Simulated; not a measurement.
**SrFe2P2: magnetic states**

The task, for SrFe2P2: make a base run at the listed cell, then find which magnetic order is lowest, then follow the energy without spin against volume.

Computed with an electronic-structure code (DFT PBEsol, scalar-relativistic, plane waves, PAW, unless a step's input says otherwise).

## 1. The structure to begin with

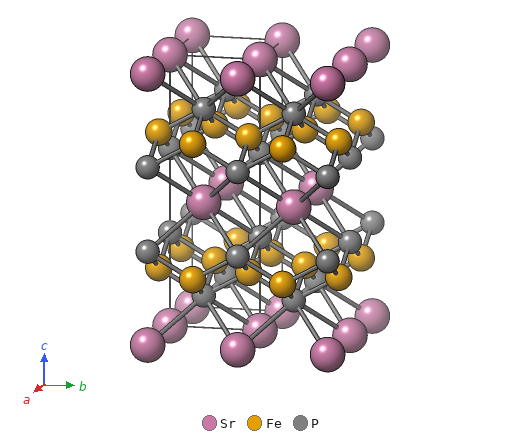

The starting structure, seen slightly off an axis (strontium pink, iron amber, phosphorus grey). 2×2×1 cells are drawn. Atoms on the faces are drawn again on the opposite ones. The cell drawn here is the conventional one.

Structure file:

```
CELL_PARAMETERS angstrom
-1.89501 1.89501 5.67020
1.89501 -1.89501 5.67020
1.89501 1.89501 -5.67020
ATOMIC_POSITIONS crystal
Sr 0.00000 0.00000 0.00000
Fe 0.75000 0.25000 0.50000
Fe 0.25000 0.75000 0.50000
P 0.65584 0.65584 0.00000
P 0.34416 0.34416 0.00000
```

The structure comes from the Materials Project (structure only); it is used as listed.

## 2. A first look at the start

input.yaml

```yaml
crystal:
  lattice:
    - [-1.895010939, 1.895010939, 5.6702025192]
    - [1.895010939, -1.895010939, 5.6702025192]
    - [1.895010939, 1.895010939, -5.6702025192]
  atoms:
    - { symbol: Sr, position: [0.0, 0.0, 0.0] }
    - { symbol: Fe, position: [0.75, 0.25, 0.5], spin: 4.0 }
    - { symbol: Fe, position: [0.25, 0.75, 0.5], spin: 4.0 }
    - { symbol: P, position: [0.65583807, 0.65583807, 0.0] }
    - { symbol: P, position: [0.34416193, 0.34416193, 0.0] }
basis:
  ecutwfc: 420
kpoints:
  mp_grid: { grid: [6, 6, 6] }
hamiltonian:
  xc: pbesol
scf:
  occupations: { method: gaussian, width: 0.1 }
output:
  forces: true
  stress: true
  eigenvalues: true
  populations: true
magnetization:
  spin_polarized: true
```

Run with:

```console
> dft run input.yaml --threads 1 --pin off --max-ram 2560MiB --backend cpu --events-out ev --progress --plain --runs-dir out
```

The program printed, cut to the lines that bear on the results:

```text
[...]
WARN: the starting moments were not kept: the SCF closed with an absolute magnetisation of 2.0e-6 μB, where they sum to 8 μB in size (2 sites). That is at most 0.1 of that sum. Measured as dr2_m measures the in/out step, that magnetisation stands 2.3e-12 eV from none, at or under the [...]
SCF converged after 13 iterations
Magnetization: 0.0000 μB (26.0000 up, 26.0000 down)
Absolute magnetization: 0.0000 μB (∫|ρ↑−ρ↓|, with the PAW one-centre terms)
Spin contamination: 0.0000 ħ² per cell (⟨S²⟩ above its minimum at these occupations)
Per-site moments (μB) at R_I (Å): [(-8.759941073255044e-9, 1.3242062754988995), (7.250808181292151e-7, 0.89725499753798), (7.250808180842495e-7, 0.89725499753798), (-1.0461556627653714e-7, 0.89725499753798), (-1.0461556631220911e-7, 0.89725499753798)]
Free energy (F): -13874.604786 eV
[...]
E sigma→0 (E₀):  -13874.599615 eV
Entropy (-TS):   -0.010342 eV (-2.068 meV/atom)
Fermi energy:    12.516479 eV
[...]
--- Forces (eV/Å), atoms counted from 1 ---
  atom   1  Sr     0.00000000    -0.00000000     0.00000000
  atom   2  Fe    -0.00000000     0.00000000    -0.00000000
  atom   3  Fe     0.00000000     0.00000000     0.00000000
  atom   4  P     -0.00000000    -0.00000000    -0.20605731
  atom   5  P      0.00000000     0.00000000     0.20605731
[...]
--- Stress (GPa, compression-positive) ---
       -2.040246       0.000000       0.000000
        0.000000      -2.040246      -0.000000
        0.000000      -0.000000      -2.181304
  P = ⅓ Tr σ = -2.0873 GPa (-20.873 kbar)
--- Band table (eV; the first three rows and the last of 60) ---
[...]
--- Löwdin populations: 5 sites ---
  site symbol       q [e]    m [muB]
     0     Sr      8.4322    -0.0000
     1     Fe     15.8595     0.0000
     2     Fe     15.8595     0.0000
     3      P      5.4207    -0.0000
     4      P      5.4207    -0.0000
  spilling = 0.019373 (of n_electrons = 52.000000)
```

Wall time 19 s (1 thread of Arm Neoverse V1, shared host); peak memory 0.44 GiB.

By site:

| atom | Löwdin electrons |
| --- | --- |
| Sr1 | 8.43 |
| Fe2 | 15.86 |
| Fe3 | 15.86 |
| P4 | 5.42 |
| P5 | 5.42 |

The Löwdin counts miss 1.01 of the 52 electrons, which the atomic orbitals do not span, so they are no charges.

Read-out: pressure -2.1 GPa, largest force 0.21 eV/Å, gap on this mesh none (metal). By this gap the next run takes a mesh of 14×14×14.

## 3. The base run, for reference

input.yaml

```yaml
crystal:
  lattice:
    - [-1.895010939, 1.895010939, 5.6702025192]
    - [1.895010939, -1.895010939, 5.6702025192]
    - [1.895010939, 1.895010939, -5.6702025192]
  atoms:
    - { symbol: Sr, position: [0.0, 0.0, 0.0] }
    - { symbol: Fe, position: [0.75, 0.25, 0.5] }
    - { symbol: Fe, position: [0.25, 0.75, 0.5] }
    - { symbol: P, position: [0.65583807, 0.65583807, 0.0] }
    - { symbol: P, position: [0.34416193, 0.34416193, 0.0] }
basis:
  ecutwfc: 420
kpoints:
  mp_grid: { grid: [14, 14, 14] }
hamiltonian:
  xc: pbesol
scf:
  occupations: { method: gaussian, width: 0.1 }
output:
  forces: true
  stress: true
  eigenvalues: true
  populations: true
  write_density: true
  write_potential: true
  elf: true
  volumetric_format: npy
```

Run with:

```console
> dft run input.yaml --threads 1 --pin off --max-ram 2560MiB --backend cpu --events-out ev --progress --plain --runs-dir out
```

The program printed, cut to the lines that bear on the results:

```text
Warning: RAYON_NUM_THREADS=1 ignored (pool sized by the plan → 1); use --threads N
[...]
Pseudopotentials: kind: paw
Pseudopotential: Sr, paw, valence charge 10, recommended cutoff 420 eV (normal), Sr.paw
Pseudopotential: Fe, paw, valence charge 16, recommended cutoff 420 eV (normal), Fe.paw
Pseudopotential: P, paw, valence charge 5, recommended cutoff 420 eV (normal), P.paw
Functional definition: PBEsol
[...]
Crystal: 5 atoms, lattice volume = 81.448 Å³
Basis set: ecut = 420 eV, 1599 PW (Γ), exchange–correlation on 90×90×90 points (8 copies of the dense FFT grid, shifted against one another)
Bands: 32, of which v1, the nominal top of the filled ones, is band 26 counted from 1 (25 counted from 0)
Symmetry: 16 space group operations
Space group: I4/mmm (ITA 139), of the structure as read, at distance tolerance 4.3e-5 Å
k-points: 244 of 2744
[...]
SCF converged after 8 iterations
Free energy (F): -13874.609021 eV
[...]
E sigma→0 (E₀):  -13874.602779 eV
Entropy (-TS):   -0.012483 eV (-2.497 meV/atom)
Fermi energy:    12.500005 eV
[...]
--- Forces (eV/Å), atoms counted from 1 ---
  atom   1  Sr     0.00000000    -0.00000000    -0.00000000
  atom   2  Fe    -0.00000000     0.00000000     0.00000000
  atom   3  Fe     0.00000000     0.00000000    -0.00000000
  atom   4  P     -0.00000000    -0.00000000    -0.18841913
  atom   5  P      0.00000000     0.00000000     0.18841913
[...]
--- Stress (GPa, compression-positive) ---
       -2.075893       0.000000       0.000000
        0.000000      -2.075893      -0.000000
        0.000000      -0.000000      -2.095785
  P = ⅓ Tr σ = -2.0825 GPa (-20.825 kbar)
--- Band table (eV; the first three rows and the last of 244) ---
[...]
--- Löwdin populations: 5 sites ---
  site symbol       q [e]
     0     Sr      8.4315
     1     Fe     15.8584
     2     Fe     15.8584
     3      P      5.4231
     4      P      5.4231
  spilling = 0.019337 (of n_electrons = 52.000000)
```

Run time: 57 s. Hardware: 1 thread of Arm Neoverse V1, shared host; peak memory 0.72 GiB.

By site:

| atom | Löwdin electrons |
| --- | --- |
| Sr1 | 8.43 |
| Fe2 | 15.86 |
| Fe3 | 15.86 |
| P4 | 5.42 |
| P5 | 5.42 |

The Löwdin counts miss 1.01 of the 52 electrons, which the atomic orbitals do not span, so they are no charges.

The maps below are laid out on this run's own conventional cell (a, b, c = 3.790, 3.790, 11.340 Å).

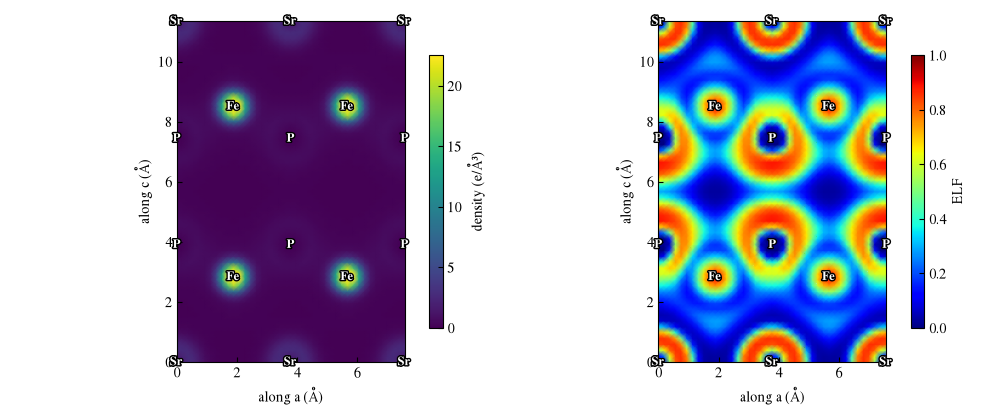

Density (left) and ELF (right) in a lattice plane of the grid's cell (edges 3.79 and 11.34 Å, at 0.000 of the third edge), which holds Sr and Fe and P. Only atoms in the plane are labelled; the density scale stops at 22.52 e/Å³. Both are smooth fields of the valence electrons: close to the nuclei they are not physical.

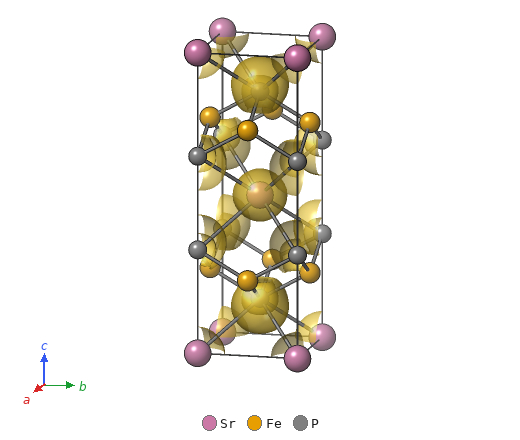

Surface of ELF = 0.71, drawn in one cell.

Maxima of ELF outside the ion cores: 0.89 beside P, off the lines to its neighbours, 0.8 Å from P; 0.77 on the P–Fe line, 0.8 Å from P.

This run gives -2774.9206 eV/atom at zero smearing, pressure -2.08 GPa, largest force 0.188 eV/Å and no gap on the mesh.

## 4. Start: large parallel starting moments

input.yaml

```yaml
crystal:
  lattice:
    - [-1.895010939, 1.895010939, 5.6702025192]
    - [1.895010939, -1.895010939, 5.6702025192]
    - [1.895010939, 1.895010939, -5.6702025192]
  atoms:
    - { symbol: Sr, position: [0.0, 0.0, 0.0] }
    - { symbol: Fe, position: [0.75, 0.25, 0.5], spin: 5.0 }
    - { symbol: Fe, position: [0.25, 0.75, 0.5], spin: 5.0 }
    - { symbol: P, position: [0.65583807, 0.65583807, 0.0] }
    - { symbol: P, position: [0.34416193, 0.34416193, 0.0] }
basis:
  ecutwfc: 420
kpoints:
  mp_grid: { grid: [14, 14, 14] }
hamiltonian:
  xc: pbesol
scf:
  occupations: { method: gaussian, width: 0.1 }
  lower_state_search: "off"
output:
  forces: true
  stress: true
  eigenvalues: true
  populations: true
magnetization:
  spin_polarized: true
```

Run with:

```console
> dft run input.yaml --threads 1 --pin off --max-ram 2560MiB --backend cpu --events-out ev --progress --plain --runs-dir out
```

The program printed, cut to the lines that bear on the results:

```text
Warning: RAYON_NUM_THREADS=1 ignored (pool sized by the plan → 1); use --threads N
[...]
[... 5 set-up lines as earlier in the session ...]
[...]
Crystal: 5 atoms, lattice volume = 81.448 Å³
Basis set: ecut = 420 eV, 1599 PW (Γ), FFT grids on a1+a3, a2+a3, a3, exchange–correlation on 54×54×90 points (8 copies of the dense FFT grid, shifted against one another)
Bands: 38, of which v1, the nominal top of the filled ones, is band 26 counted from 1 (25 counted from 0)
[... 2 set-up lines as earlier in the session ...]
Magnetic group: BNS 139.531 (UNI 1191), of the structure as read, at distance tolerance 4.3e-5 Å
k-points: 244 of 2744
[...]
Starting moments: Σ|m| = 10 μB on 2 of 5 sites
[...]
WARN: the starting moments were not kept: the SCF closed with an absolute magnetisation of 3.2e-6 μB, where they sum to 10 μB in size (2 sites). That is at most 0.1 of that sum. Measured as dr2_m measures the in/out step, that magnetisation stands 4.1e-12 eV from none, at or under the [...]
Free energy (F): -13874.609021 eV
[...]
E sigma→0 (E₀):  -13874.602779 eV
Entropy (-TS):   -0.012483 eV (-2.497 meV/atom)
Fermi energy:    12.500031 eV
[...]
--- Forces (eV/Å), atoms counted from 1 ---
  atom   1  Sr     0.00000000    -0.00000000     0.00000000
  atom   2  Fe     0.00000000     0.00000000     0.00000000
  atom   3  Fe     0.00000000    -0.00000000    -0.00000000
  atom   4  P     -0.00000000    -0.00000000    -0.18842089
  atom   5  P      0.00000000    -0.00000000     0.18842089
[...]
--- Stress (GPa, compression-positive) ---
       -2.076232       0.000000       0.000000
        0.000000      -2.076232      -0.000000
        0.000000      -0.000000      -2.096115
  P = ⅓ Tr σ = -2.0829 GPa (-20.829 kbar)
--- Band table (eV; the first three rows and the last of 488) ---
[...]
--- Löwdin populations: 5 sites ---
  site symbol       q [e]    m [muB]
     0     Sr      8.4315    -0.0000
     1     Fe     15.8584    -0.0000
     2     Fe     15.8584    -0.0000
     3      P      5.4231    -0.0000
     4      P      5.4231    -0.0000
  spilling = 0.019337 (of n_electrons = 52.000000)
```

Run time: 3.6 min. Hardware: 1 thread of Arm Neoverse V1, shared host; peak memory 1.1 GiB.

Result: -2774.9206 eV/atom at zero smearing, pressure -2.08 GPa, largest force 0.188 eV/Å and no gap on the mesh. The moments have vanished. The log warns that the starting moments were lost.

## 5. Start: antiferromagnetic in the cell, signs +-

Changes to input.yaml since step 4:

```diff
@@ -7,4 +7,4 @@
     - { symbol: Sr, position: [0.0, 0.0, 0.0] }
-    - { symbol: Fe, position: [0.75, 0.25, 0.5], spin: 5.0 }
-    - { symbol: Fe, position: [0.25, 0.75, 0.5], spin: 5.0 }
+    - { symbol: Fe, position: [0.75, 0.25, 0.5], spin: 4.0 }
+    - { symbol: Fe, position: [0.25, 0.75, 0.5], spin: -4.0 }
     - { symbol: P, position: [0.65583807, 0.65583807, 0.0] }
@@ -25,2 +25,6 @@
   populations: true
+  write_density: true
+  write_potential: true
+  elf: true
+  volumetric_format: npy
 magnetization:
```

Run with:

```console
> dft run input.yaml --threads 1 --pin off --max-ram 2560MiB --backend cpu --events-out ev --progress --plain --runs-dir out
```

The program printed, cut to the lines that bear on the results:

```text
Warning: RAYON_NUM_THREADS=1 ignored (pool sized by the plan → 1); use --threads N
[...]
[... 5 set-up lines as earlier in the session ...]
[...]
Crystal: 5 atoms, lattice volume = 81.448 Å³
Basis set: ecut = 420 eV, 1599 PW (Γ), exchange–correlation on 90×90×90 points (8 copies of the dense FFT grid, shifted against one another)
Bands: 36, of which v1, the nominal top of the filled ones, is band 26 counted from 1 (25 counted from 0)
Symmetry: 8 space group operations
Space group: I-4m2 (ITA 119), of the structure as read, at distance tolerance 4.3e-5 Å
Magnetic group: BNS 139.538 (UNI 1198), of the structure as read, at distance tolerance 4.3e-5 Å
k-points: 244 of 2744 (time reversal used)
[...]
Starting moments: Σ|m| = 8 μB on 2 of 5 sites
[...]
WARN: the starting moments were not kept: the SCF closed with an absolute magnetisation of 1.2e-5 μB, where they sum to 8 μB in size (2 sites). That is at most 0.1 of that sum. Measured as dr2_m measures the in/out step, that magnetisation stands 8.6e-11 eV from none, at or under the [...]
Free energy (F): -13874.609021 eV
[...]
E sigma→0 (E₀):  -13874.602779 eV
Entropy (-TS):   -0.012483 eV (-2.497 meV/atom)
Fermi energy:    12.500024 eV
[...]
--- Forces (eV/Å), atoms counted from 1 ---
  atom   1  Sr     0.00000000     0.00000000     0.00000000
  atom   2  Fe    -0.00000000    -0.00000000     0.00000000
  atom   3  Fe     0.00000000     0.00000000     0.00000000
  atom   4  P     -0.00000000    -0.00000000    -0.18841159
  atom   5  P      0.00000000     0.00000000     0.18841159
[...]
--- Stress (GPa, compression-positive) ---
       -2.076198      -0.000000      -0.000000
       -0.000000      -2.076198       0.000000
       -0.000000       0.000000      -2.096103
  P = ⅓ Tr σ = -2.0828 GPa (-20.828 kbar)
--- Band table (eV; the first three rows and the last of 488) ---
[...]
--- Löwdin populations: 5 sites ---
  site symbol       q [e]    m [muB]
     0     Sr      8.4315     0.0000
     1     Fe     15.8584     0.0000
     2     Fe     15.8584    -0.0000
     3      P      5.4231     0.0000
     4      P      5.4231     0.0000
  spilling = 0.019337 (of n_electrons = 52.000000)
```

Run time: 5 min. Hardware: 1 thread of Arm Neoverse V1, shared host; peak memory 1.2 GiB.

Per atom:

| atom | Löwdin electrons |
| --- | --- |
| Sr1 | 8.43 |
| Fe2 | 15.86 |
| Fe3 | 15.86 |
| P4 | 5.42 |
| P5 | 5.42 |

The Löwdin counts miss 1.01 of the 52 electrons, which the atomic orbitals do not span, so they are no charges.

The maps below are laid out on this run's own conventional cell (a, b, c = 3.790, 3.790, 11.340 Å).

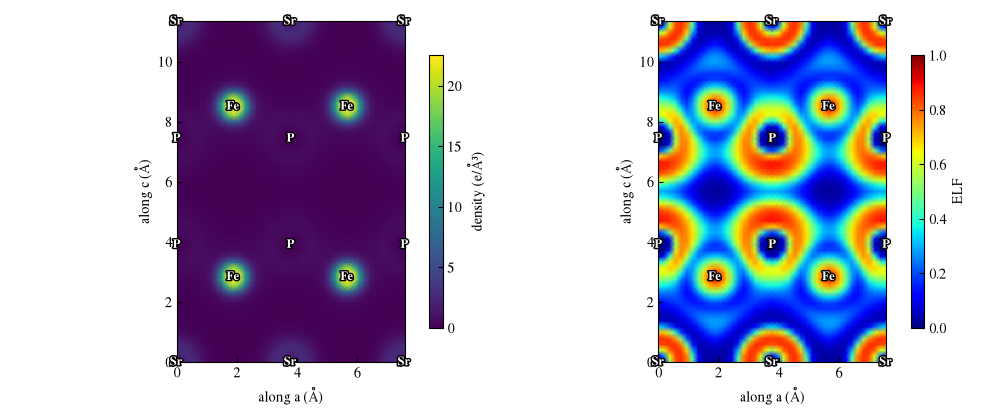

Density (left) and ELF (right) in a lattice plane of the grid's cell (edges 3.79 and 11.34 Å, at 0.000 of the third edge), which holds Sr and Fe and P. Only atoms in the plane are labelled; the density scale stops at 22.52 e/Å³. Both are smooth fields of the valence electrons: close to the nuclei they are not physical.

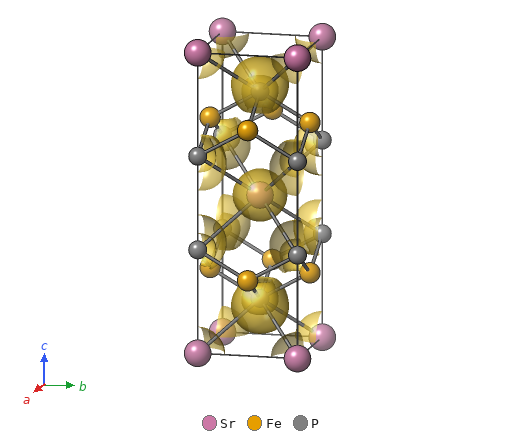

Surface of ELF = 0.71, drawn in one cell.

Outside the cores ELF peaks at 0.89 beside P, off the lines to its neighbours, 0.8 Å from P; 0.77 on the P–Fe line, 0.8 Å from P.

This run gives -2774.9206 eV/atom at zero smearing, pressure -2.08 GPa, largest force 0.188 eV/Å and no gap on the mesh. The moments have vanished. The log warns that the starting moments were lost.

## 6. Which state is lowest

All runs keep the base geometry. Signs run over the atoms with starting moments. Energies are extrapolated to zero smearing. Site moments are spin moments in atom-centred spheres that scale with the neighbour distance.

| start | ends | energy above the lowest (meV/atom) | site moments (μB) | gap on the mesh (eV) | pressure (GPa) | CPU time |
| --- | --- | --- | --- | --- | --- | --- |
| no spin | non-magnetic (imposed) | 0.00 | none | metal | -2.1 | 57 s |
| large parallel starting moments | non-magnetic | 0.00 | none over 0.05 | metal | -2.1 | 3.6 min |
| antiferromagnetic in the cell, signs +- | non-magnetic | 0.00 | none over 0.05 | metal | -2.1 | 5 min |

(Continued in part 2 of 2.)
